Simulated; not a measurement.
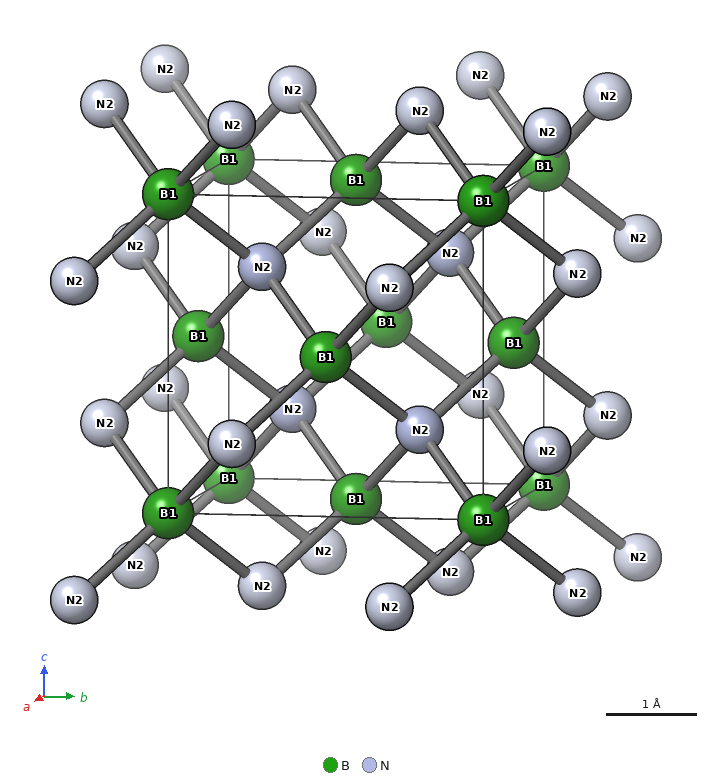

Fig. 1: The starting structure (ball-and-stick view of the cell 4 times as large as that of the calculation, set on its symmetry axes, seen slightly off an axis; neighbours outside the cell are drawn fainter; atoms are numbered from 1 in the order of the input). Near neighbours in the crystal (not all of them lie inside the picture): B has 4 N at 1.56 Å; N has 4 B at 1.56 Å.

## Run report: BN, geometry relaxation

BN (2 atoms in the cell), computed with DFT PBEsol, scalar-relativistic, plane waves, PAW, no spin polarisation.

The structure was made by swapping elements on the sites of another compound; it need not be a known phase. It belongs to a series of runs on one base structure; here: Al -> B, P -> N on all its sites, cell and atoms relaxed. Figures and captions count atoms from 1; the log counts them from 0 in places.

What the program printed
```
Engine: dft, x86_64-unknown-linux-gnu
Pseudopotentials: kind: paw
Pseudopotential: B, paw, valence charge 3, recommended cutoff 420 eV (normal), B.paw
Pseudopotential: N, paw, valence charge 5, recommended cutoff 420 eV (normal), N.paw
Functional definition: PBEsol
  exchange = pbesol_x
  correlation = pbesol_c
Crystal: 2 atoms, lattice volume = 11.719 Å³
Basis set: ecut = 420 eV, 259 PW (Γ), exchange–correlation on 36×36×36 points (8 copies of the dense FFT grid, shifted against one another)
Bands: 8, of which v1, the nominal top of the filled ones, is band 4 counted from 1 (3 counted from 0)
Symmetry: 24 space group operations
Space group: F-43m (ITA 216), of the structure as read, at distance tolerance 2.3e-5 Å
k-points: 72 of 1728 (time reversal used)
Non-local potential: B, projectors of the file, l = 0: 2, l = 1: 2, l = 2: 1
Non-local potential: N, projectors of the file, l = 0: 2, l = 1: 2, l = 2: 1
PAW form: soft (Blöchl's): semilocal exchange-correlation on the pseudo side does not see the compensation charge
PAW frozen core: B, regenerated for the run's functional, and the local potential with it (the file was generated under x = pbe(κ = 0.804, μ = 0.2195149727645171), c = pbe(β = 0.06672455060314922))
PAW frozen core: N, regenerated for the run's functional, and the local potential with it (the file was generated under x = pbe(κ = 0.804, μ = 0.2195149727645171), c = pbe(β = 0.06672455060314922))
PAW one-centre angular grid: B, 110 points (default); XC on 64 Gauss nodes
PAW one-centre angular grid: N, 110 points (default); XC on 64 Gauss nodes
Initial density: superposition of atomic densities (neutral atoms: chi_scale 0, normalization atom), corrected by the library's trained network
Initial wavefunctions: pseudopotential atomic-orbital guess
Functional: x = pbesol(κ = 0.804, μ = 0.12345679012345678), c = pbesol(β = 0.046)
SCF iter   1: F=—  HF=-533.839001 eV  |F-HF|=—  |Δ(HF+E_count)|=         —  Δρ=9.12e-3  dr2=7.44e-3  ethr=1.77e-3  ⟨swp⟩=4.7  Hψ=3700  notcnv=0
preconditioner: auto → none  [insulator: Δε(μ)=4.216 eV  Ē_g=20.031 eV  σ=0.020 eV  W_gap=1.00  n_scr=0 (ndim 8)  ℏωp=30.7 eV  f_vac=0.000  D(μ)=0.00/eV (n_scr^D=0)  ε∞_Penn≈3.3]
SCF iter   2: F=—  HF=-533.836736 eV  |F-HF|=—  |Δ(HF+E_count)|=   2.27e-3  Δρ=2.56e-3  dr2=5.87e-4  ethr=9.29e-5  ⟨swp⟩=2.3  Hψ=1516  notcnv=0
SCF iter   3: F=—  HF=-533.836564 eV  |F-HF|=—  |Δ(HF+E_count)|=   1.72e-4  Δρ=8.44e-4  dr2=5.91e-5  ethr=7.33e-6  ⟨swp⟩=2.9  Hψ=960  notcnv=0
SCF iter   4: F=—  HF=-533.836552 eV  |F-HF|=—  |Δ(HF+E_count)|=   1.12e-5  Δρ=1.52e-4  dr2=1.45e-6  ethr=7.39e-7  ⟨swp⟩=2.0  Hψ=864  notcnv=0
iter 5 did not close the SCF: its close was put off for the readings that it lacked (scf_convergence_deferred on its scf_iter line)
SCF iter   5: F=-533.836553 eV  HF=-533.836553 eV  |F-HF|=2.67e-9  |Δ(HF+E_count)|=   1.82e-7  Δρ=9.32e-6  dr2=3.56e-9  ethr=1.81e-8  ⟨swp⟩=2.0  Hψ=857  notcnv=0
SCF iter   6: F=-533.836553 eV  HF=-533.836553 eV  |F-HF|=2.74e-11  |Δ(HF+E_count)|=   2.96e-9  Δρ=8.01e-7  dr2=1.54e-11  ethr=4.45e-11  ⟨swp⟩=4.2  Hψ=2690  notcnv=0
SCF 1 converged in 6 iterations: F = -533.836553 eV  dr2 = 1.54e-11
  greatest PAW one-centre occupation: 0.785 electrons in one spin orbital (limit 2), on the N atom at site 1 (counted from 0), in its partial waves of l = 0
relax step   1: F+E_penalty+E_count = -533.83655267 eV  Δ(F+E_penalty+E_count) = +0.000e0 eV  max|allowed force component| = 4.903e-16 eV/Å  Δτ_max = 0.0000 Å  P = -0.003 GPa  Ω = 11.719 Å³  (6 SCF iters, accepted)
Initial density: handed on by an earlier stage of this run
Initial wavefunctions: pseudopotential atomic-orbital guess (no wavefunctions were taken with the density)
iter 1 solved again at ethr=6.33e-9 eV; its pass at ethr=3.10e-3 eV (dr2=5.06e-7 eV) is discarded
SCF iter   1: F=—  HF=-533.836552 eV  |F-HF|=—  |Δ(HF+E_count)|=         —  Δρ=8.70e-7  dr2=1.87e-11  ethr=6.33e-9  ⟨swp⟩=3.0  Hψ=5537  notcnv=0
preconditioner: auto → none  [insulator: Δε(μ)=4.298 eV  Ē_g=20.055 eV  σ=0.020 eV  W_gap=1.00  n_scr=0 (ndim 8)  ℏωp=30.7 eV  f_vac=0.000  D(μ)=0.00/eV (n_scr^D=0)  ε∞_Penn≈3.3]
SCF iter   2: F=-533.836553 eV  HF=-533.836553 eV  |F-HF|=5.68e-12  |Δ(HF+E_count)|=   9.13e-7  Δρ=4.13e-7  dr2=6.41e-12  ethr=1.00e-12  ⟨swp⟩=7.1  Hψ=3158  notcnv=0
SCF 2 converged in 2 iterations: F = -533.836553 eV  dr2 = 6.41e-12
relax step   2: F+E_penalty+E_count = -533.83655267 eV  Δ(F+E_penalty+E_count) = -4.547e-13 eV  max|allowed force component| = 4.302e-16 eV/Å  Δτ_max = 0.0000 Å  P = -0.003 GPa  Ω = 11.719 Å³  stress off target by 2.62e-3 GPa  SCF on the basis re-selected at this cell (its energy is not comparable with the rows above)  (2 SCF iters)
basis re-selected at this cell: Δ(F+E_penalty+E_count) = -4.547e-13 eV, ΔP = -0.000 GPa vs the last step (what re-selecting the basis moved, of the pressure what is left beyond the Pulay correction that the steps carried, after the strain that the cell walked since its last selection, with what the two solves' SCF thresholds leave and, on support functions, any second-order correction that the steps lacked; it is no measure of the basis error at this ecutwfc). This SCF's stress stands 2.62e-3 GPa from its target on what of the cell is left free (relax.cell.stress_tol is 1.00e-1 GPa) and its largest allowed force component is 4.30e-16 eV/Å (relax.f_tol is 1.00e-2 eV/Å): within both
SCF converged after 2 iterations
Free energy (F): -533.836553 eV
Harris-Foulkes:  -533.836553 eV  (|F-HF|=5.68e-12)
Internal energy: -533.836553 eV  (E = F + TS)
E sigma→0 (E₀):  -533.836553 eV
Fermi energy:    13.407969 eV
--- Per-component energies (eV) ---
  E_band       = 26.596472
  E_kinetic    = 185.423236
  E_local      = -173.624304  (includes V_loc(G=0)·N_el)
  E_nonlocal   = 56.769293
  E_hartree    = 48.234146
  E_xc         = -92.783122
  E_vxc        = -115.834989  (∫ρ·V_xc dr)
  E_paw        = -198.588249  (= ΣΔE_a)
  E_vpaw       = -22.605144  (= ΣTr[D̂ρ^β])
  E_aug_tail   = 0.000101  (compensation charges beyond the density's cutoff)
  E_ewald      = -359.310463
  E_core_change = 0.042810  (= ΣΔE_core)
  E_smearing   = -0.000000  (= −TS)
  E_closure    = -0.000000  (closes the sum)
  Σ components = -533.836553   (vs F -533.836553, Δ=0.00e0)
--- Forces (eV/Å), atoms counted from 1 ---
  atom   1  B     -0.00000000     0.00000000     0.00000000
  atom   2  N      0.00000000    -0.00000000     0.00000000
  max |Σ_I F_I| component: 6.20e-16 eV/Å
--- Stress (GPa, compression-positive) ---
       -0.002623       0.000000      -0.000000
        0.000000      -0.002623       0.000000
       -0.000000       0.000000      -0.002623
  P = ⅓ Tr σ = -0.0026 GPa (-0.026 kbar)
--- Band table (eV; the first three rows and the last of 72) ---
  k-point 0: bands = ["-9.0814", "11.2590", "11.2590", "11.2590", "20.0657", "20.0657", "20.0657", "21.6248"]
  k-point 1: bands = ["-8.9103", "10.3372", "11.0768", "11.0768", "20.2735", "20.3435", "20.3435", "22.1973"]
  k-point 2: bands = ["-8.4032", "8.2130", "10.6304", "10.6304", "20.5951", "20.9852", "20.9852", "23.5252"]
  k-point 71: bands = ["-3.0571", "3.6272", "4.1549", "4.6226", "20.7360", "24.5941", "25.6359", "26.0276"]
--- Relaxed structure (1 steps of the walk, 1 accepted, 1 SCFs on fresh bases) ---
  F+E_penalty+E_count = -533.83655267 eV   max|allowed force component| = 4.302e-16 eV/Å   (the final SCF, on the basis selected at the relaxed cell)
  cell:  # Å, volume = 11.7193 Å³
    - [0.0, 1.8028427264, 1.8028427264]
    - [1.8028427264, 0.0, 1.8028427264]
    - [1.8028427264, 1.8028427264, 0.0]
  atoms:
    - { symbol: B, position: [0.0, 0.0, 0.0] }
    - { symbol: N, position: [0.7499999999999999, 0.7499999999999999, 0.7499999999999999] }
```

Trajectory as extended XYZ (Å, eV, eV/Å), 2 frames, from step=1 to step=2
```
2
Lattice="0.0000 1.8028 1.8028 1.8028 0.0000 1.8028 1.8028 1.8028 0.0000" Properties=species:S:1:pos:R:3:forces:R:3 step=1 energy=-533.83655 pressure_GPa=-0.00
B     0.0000    0.0000    0.0000    0.0000   0.0000   0.0000
N     2.7043    2.7043    2.7043    0.0000   0.0000   0.0000
2
Lattice="0.0000 1.8028 1.8028 1.8028 0.0000 1.8028 1.8028 1.8028 0.0000" Properties=species:S:1:pos:R:3:forces:R:3 step=2 energy=-533.83655 pressure_GPa=-0.00
B     0.0000    0.0000    0.0000    0.0000   0.0000   0.0000
N     2.7043    2.7043    2.7043    0.0000   0.0000   0.0000
```

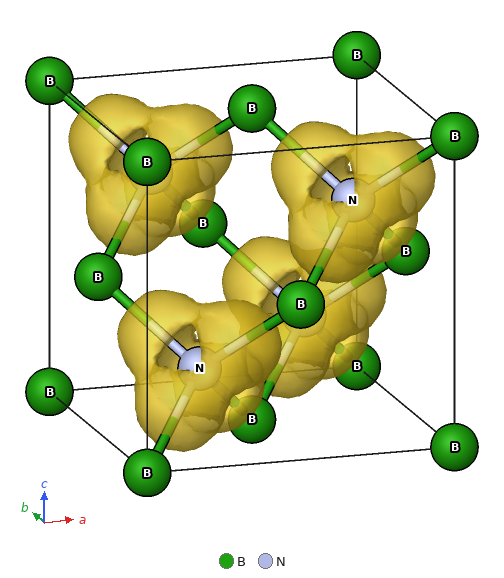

Fig. 2: Isosurface of the ELF at 0.75 (yellow), seen slightly off an axis. Core shells and regions of very low density are left out. Sticks mark near contacts. The outline is the cell set on symmetry axes. Values along some short contacts: In a PAW calculation such maps are meaningful between the atoms, not at the nuclei.

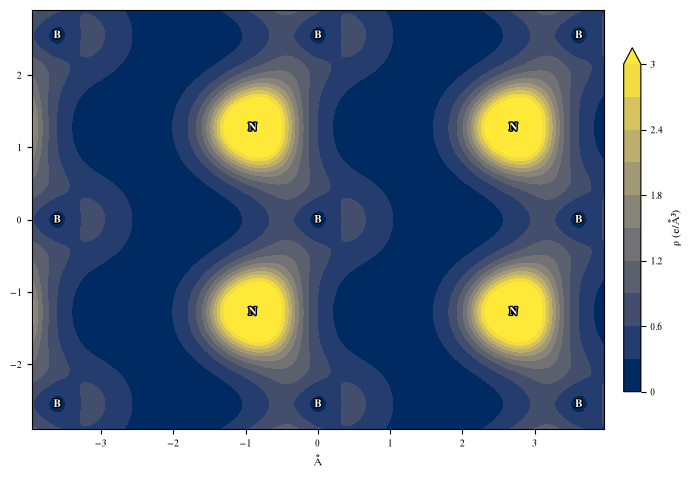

Fig. 3: Valence pseudo-density on the (110) plane of the conventional cell. Atoms in the plane: B and N. B–N (1.56 Å): ρ is about 1.4 e/Å³ halfway. Away from the nuclei the density in this plane falls to 0.09 e/Å³ at its lowest.

This output came from the following input.

Input file
```yaml
crystal:
  lattice:
    - [0.0, 1.8028427264, 1.8028427264]
    - [1.8028427264, 0.0, 1.8028427264]
    - [1.8028427264, 1.8028427264, 0.0]
  atoms:
    - { symbol: B, position: [0.0, 0.0, 0.0] }
    - { symbol: "N", position: [0.75, 0.75, 0.75] }
basis:
  ecutwfc: 420
kpoints:
  mp_grid: { grid: [12, 12, 12] }
hamiltonian:
  xc: pbesol
scf:
  occupations: { method: gaussian, width: 0.02 }
output:
  forces: true
  stress: true
  eigenvalues: true
  write_density: true
  write_potential: true
  elf: true
  volumetric_format: npy
relax:
  adjacent_minimum: "off"
  f_tol: 0.01
  max_steps: 60
  cell: { stress_tol: 0.1 }
```

Launched with:
```bash
dft run input.yaml --threads 1 --pin off --max-ram 2560MiB --backend cpu --events-out ev --progress --plain --runs-dir out
```

Results in brief

- outcome: converged
- space group (tolerance 0.01 Å): F-43m (216)
- electrons treated: 8
- free energy: −533.8366 eV
- Fermi energy: 13.408 eV
- gap on the k-point mesh: 4.30 eV
- pressure: 0.00 GPa
- final volume: 11.72 Å³
- largest force (length of the vector) at the end: under 0.001 eV/Å
- final cell: a = 2.550 Å, b = 2.550 Å, c = 2.550 Å, α = 60.00°, β = 60.00°, γ = 60.00°
- hardware: 1 thread of AMD EPYC (Zen 5), 32 GiB of memory available, shared host
- wall time: 0.83 s
- peak memory: 0.34 GiB
